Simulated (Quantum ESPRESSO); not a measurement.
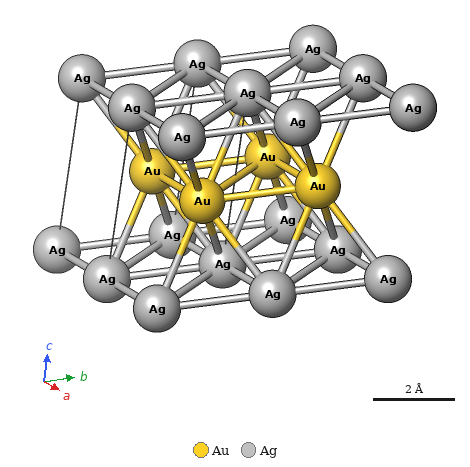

**Figure 1.** The structure as given in the input (ball-and-stick view of the reduced cell, repeated 2 × 2 × 1, seen slightly off an axis). An atom can appear more than once, as a periodic image. Near neighbours in the periodic cell (some may lie outside the picture): Au has 6 Ag at 2.89 to 2.90 Å and 6 Au at 2.86 to 2.90 Å; Ag has 6 Ag at 2.86 to 2.90 Å and 6 Au at 2.89 to 2.90 Å.

# Geometry relaxation, with input and output: AgAu (part 1 of 2)

AgAu (C2/m, 2 atoms in the cell), computed with Kohn-Sham DFT of a periodic cell, PBEsol, GBRV 1.5 PBEsol, no spin polarisation (Quantum ESPRESSO 7.5).

The structure derives from a Materials Project entry.

### Output
```
This program is part of the open-source Quantum ESPRESSO suite
     for quantum simulation of materials; please cite
         "P. Giannozzi et al., J. Phys.:Condens. Matter 21 395502 (2009);
         "P. Giannozzi et al., J. Phys.:Condens. Matter 29 465901 (2017);
         "P. Giannozzi et al., J. Chem. Phys. 152 154105 (2020);
          URL
     in publications or presentations arising from this work. More details at

     Message from routine setup:
     using ibrav=0 with symmetry is DISCOURAGED, use correct ibrav instead

     K-points division:     npool     =       2
     Subspace diagonalization in iterative solution of the eigenvalue problem:
     a serial algorithm will be used

     G-vector sticks info
     --------------------
     sticks:   dense  smooth     PW     G-vecs:    dense   smooth      PW
     Sum        1743     867    287                36913    13015    2469

     Using Slab Decomposition

     bravais-lattice index     =            0
     lattice parameter (alat)  =       9.4727  a.u.
     unit-cell volume          =     230.2517 (a.u.)^3
     number of atoms/cell      =            2
     number of atomic types    =            2
     number of electrons       =        30.00
     number of Kohn-Sham states=           22
     kinetic-energy cutoff     =      56.0000  Ry
     charge density cutoff     =     448.0000  Ry
     scf convergence threshold =      4.0E-10
     mixing beta               =       0.5000
     number of iterations used =            8  plain     mixing
     energy convergence thresh.=      1.0E-05
     force convergence thresh. =      4.0E-04
     Exchange-correlation= SLA  PW   PSX  PSC
                           (   1   4  10   8   0   0   0)
     nstep                     =           40

     celldm(1)=   9.472709  celldm(2)=   0.000000  celldm(3)=   0.000000
     celldm(4)=   0.000000  celldm(5)=   0.000000  celldm(6)=   0.000000

     crystal axes: (cart. coord. in units of alat)
               a(1) = (   0.284961   0.167880   0.943723 )
               a(2) = (  -0.284961   0.167880   0.943723 )
               a(3) = (   0.000000  -0.335760   0.943723 )

     reciprocal axes: (cart. coord. in units 2 pi/alat)
               b(1) = (  1.754626  0.992773  0.353211 )
               b(2) = ( -1.754626  0.992773  0.353211 )
               b(3) = (  0.000000 -1.985546  0.353211 )

     PseudoPot. # 1 for Au read from file:
     au_pbesol_v1.uspp.F.UPF
     Pseudo is Ultrasoft + core correction, Zval = 11.0
     Generated by new atomic code, or converted to UPF format
     Using radial grid of  985 points,  7 beta functions with:
                l(1) =   0
                l(2) =   0
                l(3) =   1
                l(4) =   1
                l(5) =   2
                l(6) =   2
                l(7) =   3
     Q(r) pseudized with  6 coefficients,  rinner =    1.900   1.900   1.900
                                                       1.900   1.900   1.900
                                                       1.900

     PseudoPot. # 2 for Ag read from file:
     ag_pbesol_v1.4.uspp.F.UPF
     Pseudo is Ultrasoft + core correction, Zval = 19.0
     Generated by new atomic code, or converted to UPF format
     Using radial grid of  887 points,  6 beta functions with:
                l(1) =   0
                l(2) =   0
                l(3) =   1
                l(4) =   1
                l(5) =   2
                l(6) =   2
     Q(r) pseudized with  6 coefficients,  rinner =    1.300   1.300   1.300
                                                       1.300   1.300

     atomic species   valence    mass     pseudopotential
     Au               11.00   196.96660     Au( 1.00)
     Ag               19.00   107.86820     Ag( 1.00)

      4 Sym. Ops., with inversion, found

   Cartesian axes

     site n.     atom                  positions (alat units)
         1        Au     tau(   1) = (   0.0000000  -0.0000000   1.4155849  )
         2        Ag     tau(   2) = (   0.0000000   0.0000000   0.0000000  )

     number of k points=    68  Fermi-Dirac smearing, width (Ry)=  0.0037
                       cart. coord. in units 2pi/alat
        k(    1) = (   0.0000000   0.0000000   0.0000000), wk =   0.0092593
        k(    2) = (   0.0000000  -0.3309244   0.0588685), wk =   0.0185185
        k(    3) = (   0.0000000  -0.6618487   0.1177370), wk =   0.0185185
        k(    4) = (   0.0000000   0.9927731  -0.1766055), wk =   0.0092593
        k(    5) = (  -0.2924376   0.1654622   0.0588685), wk =   0.0370370
        k(    6) = (  -0.2924376  -0.1654622   0.1177370), wk =   0.0370370
        k(    7) = (  -0.2924376  -0.4963865   0.1766055), wk =   0.0370370
        k(    8) = (  -0.2924376   1.1582352  -0.1177370), wk =   0.0370370
        k(    9) = (  -0.2924376   0.8273109  -0.0588685), wk =   0.0370370
        k(   10) = (  -0.2924376   0.4963865   0.0000000), wk =   0.0370370
        k(   11) = (  -0.5848753   0.3309244   0.1177370), wk =   0.0370370
        k(   12) = (  -0.5848753   0.0000000   0.1766055), wk =   0.0370370
        k(   13) = (  -0.5848753  -0.3309244   0.2354739), wk =   0.0370370
        k(   14) = (  -0.5848753   1.3236974  -0.0588685), wk =   0.0370370
        k(   15) = (  -0.5848753   0.9927731   0.0000000), wk =   0.0370370
        k(   16) = (  -0.5848753   0.6618487   0.0588685), wk =   0.0370370
        k(   17) = (   0.8773129  -0.4963865  -0.1766055), wk =   0.0185185
        k(   18) = (   0.8773129  -0.8273109  -0.1177370), wk =   0.0370370
        k(   19) = (   0.8773129  -1.1582352  -0.0588685), wk =   0.0370370
        k(   20) = (   0.8773129   0.4963865  -0.3532109), wk =   0.0185185
        k(   21) = (   0.0000000   0.3309244   0.1177370), wk =   0.0185185
        k(   22) = (   0.0000000   0.0000000   0.1766055), wk =   0.0185185
        k(   23) = (   0.0000000  -0.3309244   0.2354739), wk =   0.0185185
        k(   24) = (   0.0000000   1.3236974  -0.0588685), wk =   0.0185185
        k(   25) = (   0.0000000   0.9927731   0.0000000), wk =   0.0185185
        k(   26) = (   0.0000000   0.6618487   0.0588685), wk =   0.0185185
        k(   27) = (  -0.2924376   0.4963865   0.1766055), wk =   0.0370370
        k(   28) = (  -0.2924376   0.1654622   0.2354739), wk =   0.0370370
        k(   29) = (  -0.2924376  -0.1654622   0.2943424), wk =   0.0370370
        k(   30) = (  -0.2924376   1.4891596   0.0000000), wk =   0.0370370
        k(   31) = (  -0.2924376   1.1582352   0.0588685), wk =   0.0370370
        k(   32) = (  -0.2924376   0.8273109   0.1177370), wk =   0.0370370
        k(   33) = (   1.1697506  -0.3309244  -0.1177370), wk =   0.0370370
        k(   34) = (   1.1697506  -0.6618487  -0.0588685), wk =   0.0370370
        k(   35) = (   1.1697506  -0.9927731  -0.0000000), wk =   0.0370370
        k(   36) = (   1.1697506   0.6618487  -0.2943424), wk =   0.0370370
        k(   37) = (   1.1697506   0.3309244  -0.2354739), wk =   0.0370370
        k(   38) = (   1.1697506  -0.0000000  -0.1766055), wk =   0.0370370
        k(   39) = (   0.8773129  -0.1654622  -0.0588685), wk =   0.0370370
        k(   40) = (   0.8773129  -0.4963865  -0.0000000), wk =   0.0370370
        k(   41) = (   0.8773129  -0.8273109   0.0588685), wk =   0.0370370
        k(   42) = (   0.8773129   0.8273109  -0.2354739), wk =   0.0370370
        k(   43) = (   0.8773129   0.4963865  -0.1766055), wk =   0.0370370
        k(   44) = (   0.8773129   0.1654622  -0.1177370), wk =   0.0370370
        k(   45) = (   0.5848753   0.0000000   0.0000000), wk =   0.0185185
        k(   46) = (   0.5848753  -0.3309244   0.0588685), wk =   0.0370370
        k(   47) = (   0.5848753  -0.6618487   0.1177370), wk =   0.0370370
        k(   48) = (   0.5848753   0.9927731  -0.1766055), wk =   0.0185185
        k(   49) = (   0.0000000   0.6618487   0.2354739), wk =   0.0185185
        k(   50) = (   0.0000000   0.3309244   0.2943424), wk =   0.0185185
        k(   51) = (   0.0000000   0.0000000   0.3532109), wk =   0.0185185
        k(   52) = (   0.0000000   1.6546218   0.0588685), wk =   0.0185185
        k(   53) = (   0.0000000   1.3236974   0.1177370), wk =   0.0185185
        k(   54) = (   0.0000000   0.9927731   0.1766055), wk =   0.0185185
        k(   55) = (   1.4621882  -0.1654622  -0.0588685), wk =   0.0370370
        k(   56) = (   1.4621882  -0.4963865  -0.0000000), wk =   0.0370370
        k(   57) = (   1.4621882  -0.8273109   0.0588685), wk =   0.0370370
        k(   58) = (   1.4621882   0.8273109  -0.2354739), wk =   0.0370370
        k(   59) = (   1.4621882   0.4963865  -0.1766055), wk =   0.0370370
        k(   60) = (   1.4621882   0.1654622  -0.1177370), wk =   0.0370370
        k(   61) = (   1.1697506  -0.0000000  -0.0000000), wk =   0.0185185
        k(   62) = (   1.1697506  -0.3309244   0.0588685), wk =   0.0370370
        k(   63) = (   1.1697506  -0.6618487   0.1177370), wk =   0.0370370
        k(   64) = (   1.1697506   0.9927731  -0.1766055), wk =   0.0185185
        k(   65) = (   0.0000000  -0.9927731  -0.3532109), wk =   0.0092593
        k(   66) = (   0.0000000  -1.3236974  -0.2943424), wk =   0.0185185
        k(   67) = (   0.0000000  -1.6546218  -0.2354739), wk =   0.0185185
        k(   68) = (   0.0000000   0.0000000  -0.5298164), wk =   0.0092593

     Dense  grid:    36913 G-vectors     FFT dimensions: (  64,  64,  64)

     Smooth grid:    13015 G-vectors     FFT dimensions: (  45,  45,  45)

     Check: negative core charge=   -0.000002

     Initial potential from superposition of free atoms

     starting charge      29.4998, renormalised to      30.0000
     Starting wfcs are   22 randomized atomic wfcs

     Self-consistent Calculation

     iteration #  1     ecut=    56.00 Ry     beta= 0.50
     Davidson diagonalization with overlap
     ethr =  1.00E-02,  avg # of iterations =  5.1

     total energy              =    -410.01443913 Ry
     estimated scf accuracy    <       0.84001288 Ry

     iteration #  2     ecut=    56.00 Ry     beta= 0.50
     Davidson diagonalization with overlap
     ethr =  2.80E-03,  avg # of iterations =  2.0

     total energy              =    -410.25783026 Ry
     estimated scf accuracy    <       0.20726812 Ry

     iteration #  3     ecut=    56.00 Ry     beta= 0.50
     Davidson diagonalization with overlap
     ethr =  6.91E-04,  avg # of iterations =  2.1

     total energy              =    -410.29868611 Ry
     estimated scf accuracy    <       0.01938139 Ry

     iteration #  4     ecut=    56.00 Ry     beta= 0.50
     Davidson diagonalization with overlap
     ethr =  6.46E-05,  avg # of iterations =  2.7

     total energy              =    -410.30270711 Ry
     estimated scf accuracy    <       0.00148150 Ry

     iteration #  5     ecut=    56.00 Ry     beta= 0.50
     Davidson diagonalization with overlap
     ethr =  4.94E-06,  avg # of iterations =  4.5

     total energy              =    -410.30302282 Ry
     estimated scf accuracy    <       0.00025817 Ry

     iteration #  6     ecut=    56.00 Ry     beta= 0.50
     Davidson diagonalization with overlap
     ethr =  8.61E-07,  avg # of iterations =  2.1

     total energy              =    -410.30306162 Ry
     estimated scf accuracy    <       0.00000405 Ry

     iteration #  7     ecut=    56.00 Ry     beta= 0.50
     Davidson diagonalization with overlap
     ethr =  1.35E-08,  avg # of iterations =  3.7

     total energy              =    -410.30306344 Ry
     estimated scf accuracy    <       0.00000169 Ry

     iteration #  8     ecut=    56.00 Ry     beta= 0.50
     Davidson diagonalization with overlap
     ethr =  5.65E-09,  avg # of iterations =  2.0

     total energy              =    -410.30306388 Ry
     estimated scf accuracy    <       0.00000012 Ry

     iteration #  9     ecut=    56.00 Ry     beta= 0.50
     Davidson diagonalization with overlap
     ethr =  3.94E-10,  avg # of iterations =  1.8

     total energy              =    -410.30306390 Ry
     estimated scf accuracy    <          1.0E-09 Ry

     iteration # 10     ecut=    56.00 Ry     beta= 0.50
     Davidson diagonalization with overlap
     ethr =  3.38E-12,  avg # of iterations =  4.1

     total energy              =    -410.30306390 Ry
     estimated scf accuracy    <          4.8E-10 Ry

     iteration # 11     ecut=    56.00 Ry     beta= 0.50
     Davidson diagonalization with overlap
     ethr =  1.59E-12,  avg # of iterations =  1.6

     End of self-consistent calculation

          k = 0.0000 0.0000 0.0000 (  1665 PWs)   bands (ev):

   -75.5724 -39.0660 -39.0139 -39.0062   7.2323   9.5642  11.4188  11.4912
    11.5471  11.6086  11.6780  12.7638  12.8486  13.8934  13.9211  15.5099
    19.6091  30.8153  31.7881  33.6743  34.1197  35.1997

          k = 0.0000-0.3309 0.0589 (  1637 PWs)   bands (ev):

   -75.5697 -39.0626 -39.0364 -39.0211   8.0419  10.0662  11.1624  11.2322
    11.7931  11.8883  12.0479  12.4059  12.6170  13.0122  13.7452  17.3945
    20.0662  28.7166  31.3502  32.5263  32.8117  32.8717

          k = 0.0000-0.6618 0.1177 (  1631 PWs)   bands (ev):

   -75.5642 -39.0975 -39.0551 -39.0357   9.5954  10.3893  10.9485  11.0564
    11.6409  11.8120  12.2573  12.7598  13.3843  13.5008  13.7974  19.0709
    22.2164  23.2771  26.6576  30.8061  31.8421  32.0573

          k = 0.0000 0.9928-0.1766 (  1636 PWs)   bands (ev):

   -75.5614 -39.1276 -39.0518 -39.0430   9.7880  10.3163  10.8354  10.9017
    11.9008  12.0257  12.4061  12.8887  13.4261  14.3871  16.9204  17.3539
    21.8305  21.9178  26.9845  27.8733  29.7813  30.6045

          k =-0.2924 0.1655 0.0589 (  1646 PWs)   bands (ev):

   -75.5693 -39.0621 -39.0456 -39.0157   8.0763  10.1091  11.2580  11.3073
    11.8078  11.8290  11.9284  12.3979  12.6218  12.9360  13.7130  17.4684
    20.0640  29.2467  31.7790  32.0912  32.6270  32.6642

          k =-0.2924-0.1655 0.1177 (  1638 PWs)   bands (ev):

   -75.5693 -39.0621 -39.0456 -39.0156   8.1243  10.0746  11.2570  11.4132
    11.7350  11.7989  11.9670  12.2225  12.7741  12.8277  13.9078  16.8671
    20.6900  30.0164  30.7733  31.4672  32.3968  32.6506

          k =-0.2924-0.4964 0.1766 (  1634 PWs)   bands (ev):

   -75.5652 -39.0793 -39.0566 -39.0387   9.4590  10.6799  10.8550  11.0241
    11.3712  11.7237  12.1815  12.7367  12.7547  13.5815  13.8363  17.8791
    22.7218  25.6503  28.1071  28.3438  30.4981  33.6745

          k =-0.2924 1.1582-0.1177 (  1625 PWs)   bands (ev):

   -75.5611 -39.1122 -39.0620 -39.0512  10.4668  10.6810  10.7515  10.8136
    11.3825  11.5222  12.6476  13.0485  13.2730  13.7042  16.0799  19.9525
    20.0807  25.0787  26.3318  26.4971  27.5044  29.3821

          k =-0.2924 0.8273-0.0589 (  1623 PWs)   bands (ev):

   -75.5611 -39.1122 -39.0620 -39.0512  10.2998  10.5401  10.8160  11.1920
    11.3588  11.6085  12.4347  12.8882  13.1644  13.8977  15.9232  20.2677
    21.8315  23.3673  24.6784  26.2104  27.5721  31.3409

          k =-0.2924 0.4964 0.0000 (  1632 PWs)   bands (ev):

   -75.5652 -39.0793 -39.0566 -39.0387   9.3545  10.7220  10.7749  11.0894
    11.5451  11.7966  12.1853  12.3860  12.6104  13.6606  13.9095  20.0771
    20.1553  26.0802  27.5105  28.6442  29.7842  34.9975

          k =-0.5849 0.3309 0.1177 (  1634 PWs)   bands (ev):

   -75.5631 -39.1111 -39.0545 -39.0324   9.7025  10.4639  10.9543  11.0493
    11.6961  11.8322  12.1996  12.7027  13.3505  13.5102  13.7661  19.1825
    22.3986  23.5251  27.0036  30.3361  31.5663  31.8367

          k =-0.5849 0.0000 0.1766 (  1638 PWs)   bands (ev):

   -75.5645 -39.0950 -39.0562 -39.0299   9.5051  10.6894  10.8784  11.0519
    11.3963  11.7626  12.1733  12.7019  12.7266  13.5815  13.8131  17.9498
    22.7678  25.9346  27.9716  28.2176  30.7557  33.7976

          k =-0.5849-0.3309 0.2355 (  1625 PWs)   bands (ev):

   -75.5631 -39.1111 -39.0543 -39.0324   9.3660  10.0214  10.2746  11.6641
    11.7301  12.5444  12.7432  12.9227  13.3508  13.6000  13.9845  17.4569
    23.3977  24.4453  25.8017  28.0737  31.7357  33.4174

          k =-0.5849 1.3237-0.0589 (  1619 PWs)   bands (ev):

   -75.5604 -39.1230 -39.0589 -39.0498   9.8634  10.0089  10.2665  11.3237
    11.9169  12.3085  12.6960  13.3459  13.5762  13.9829  16.0029  18.7969
    21.4158  23.2041  24.6316  26.8039  30.1192  31.3006

          k =-0.5849 0.9928 0.0000 (  1619 PWs)   bands (ev):

   -75.5590 -39.1094 -39.0909 -39.0486  10.3549  10.7215  10.7668  11.0243
    11.5567  11.8056  12.6217  12.7696  13.4092  13.8184  18.6693  20.1121
    20.5254  22.3961  23.6576  26.1960  27.4052  30.5103

          k =-0.5849 0.6618 0.0589 (  1620 PWs)   bands (ev):

   -75.5604 -39.1231 -39.0589 -39.0499  10.3338  10.5397  10.8098  11.2035
    11.3742  11.6417  12.4462  12.8660  13.1751  13.8913  15.9275  20.5959
    21.8719  23.4803  24.8585  25.9215  27.1468  31.5940

          k = 0.8773-0.4964-0.1766 (  1622 PWs)   bands (ev):

   -75.5600 -39.1437 -39.0509 -39.0405   9.8748  10.3526  10.8121  10.8925
    11.9434  12.0886  12.3425  12.8073  13.4540  14.4250  17.0843  17.5276
    22.0285  22.1382  27.1759  28.0557  29.2493  30.0720

          k = 0.8773-0.8273-0.1177 (  1632 PWs)   bands (ev):

   -75.5601 -39.1316 -39.0548 -39.0488  10.5105  10.6388  10.7175  10.8126
    11.4498  11.5861  12.6278  13.0374  13.2508  13.7537  16.2792  20.1101
    20.2342  25.0442  26.1316  26.5122  27.3803  29.5089

          k = 0.8773-1.1582-0.0589 (  1624 PWs)   bands (ev):

   -75.5600 -39.1315 -39.0547 -39.0486   9.8585   9.9918  10.2635  11.3387
    11.9028  12.3135  12.6971  13.3414  13.5928  14.0189  16.1504  18.8748
    21.2576  23.1759  24.6240  26.8436  30.1765  31.3495

          k = 0.8773 0.4964-0.3532 (  1610 PWs)   bands (ev):
```

Time and hardware: the PBEsol relaxation behind this (2 atoms in its input) took 46 s of wall time on 2 MPI ranks of Arm Neoverse V2. Launch command: `OMP_NUM_THREADS=1 mpirun -n 2 pw.x -nk 2 -in pw.in > pw.out`. The host was shared with other jobs, which can slow a run.
